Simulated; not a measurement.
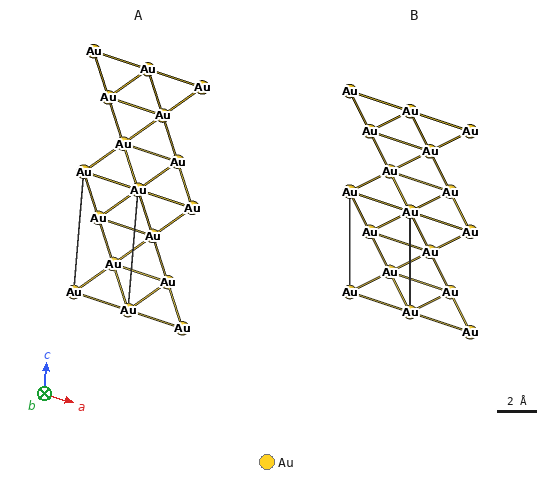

Two geometries of solid Au (set up in Im-3m), drawn at one scale. One is the start of a relaxation, the other its converged end. The picture is a ball-and-stick view of the cell of the calculation, repeated 2 × 1 × 2 with one cell outlined, seen along the b axis.

These are results of DFT PBE, scalar-relativistic, plane waves, PAW, not measurements. Settings: plane-wave cutoff 420 eV; k-point mesh 14 × 14 × 14; occupations gaussian; smearing width 0.1 eV; no spin polarisation; cell and atoms relaxed; force threshold 0.015 eV/Å; at most 60 steps.

Q: Which of the two is the end point?

A: Structure A is the relaxed one. Case: 0 of 3 Au sites taken by Cu, cell and atoms relaxed. The atoms keep their places relative to the cell (all moves are under 0.005 Å). The drawn cell changes as follows: a = b 3.301 → 2.973 Å (−9.9 %), c 5.475 → 6.450 Å (+17.8 %), α 107.5° → 103.3°, β 107.5° → 103.3°; the volume changes by −0.1 %. Some distances before and after: Au–Au 3.301 → 2.973 Å, Au–Au 2.859 → 2.924 Å. The space group (tolerance 0.01 Å) goes from Im-3m (No. 229) to I4/mmm (No. 139). The energy falls by 20.4 meV per atom in 11 accepted moves (15 points after the start). All forces vanish by symmetry, so only the cell relaxes. Pressure: 0.34 GPa at the start and −0.03 GPa at the end. The line search rejected the trial steps at points 6, 8 of the run, counted from 0. At 2 points the geometry stayed and the basis and grid were re-selected for the new cell (energy shift of 5.1 meV per atom at most each time). The run took 5.7 min on 1 thread of AMD EPYC 7R43 64-Core Processor (Zen 3) (shared host), peak memory 0.64 GiB.
